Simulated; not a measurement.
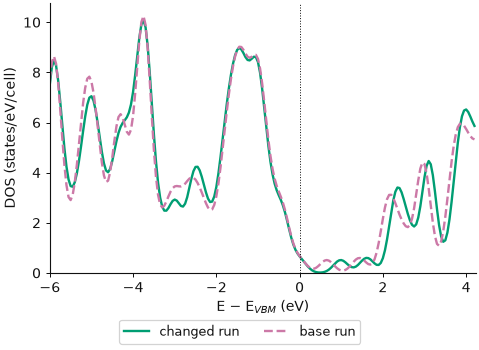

Densities of states of two runs on WO3, space group P4/nmm (No. 129), 8 atoms in the cell, each from its own valence-band top, built from the levels of each run's k mesh with Gaussians 0.4 eV wide, which blur the band edges.

Base run: DFT with r2SCAN, PAW plane waves, no spin polarisation, 3×3×5 k mesh, 500 eV cutoff, cold smearing of 0.084 eV.

The second run changes crystal.symmetry from { tolerance: 0.0003 } to { detect: false }, hamiltonian.hubbard from the default to { sites: [{ species: W, l: d, u_eff: 4.0 }], double_counting: fll } and basis.xc_grid from the default to 3.

What do the changes do to the electronic structure?

Answer. The base run has a gap of 0.63 eV on its mesh; the changed run has a gap of 0.97 eV on its mesh.

On the base run: The atoms aren't at rest in this cell (largest force 3.9 eV/Å), so the relaxed material can differ. Spin-orbit coupling is left out, which matters for W.

Run times: of two timed runs behind this (inputs of 8 atoms), the shorter took 9.3 s of wall time and the longer 32 s, on one thread of Arm Neoverse V2. The hosts were shared, so the times are rough. The program was a development build.
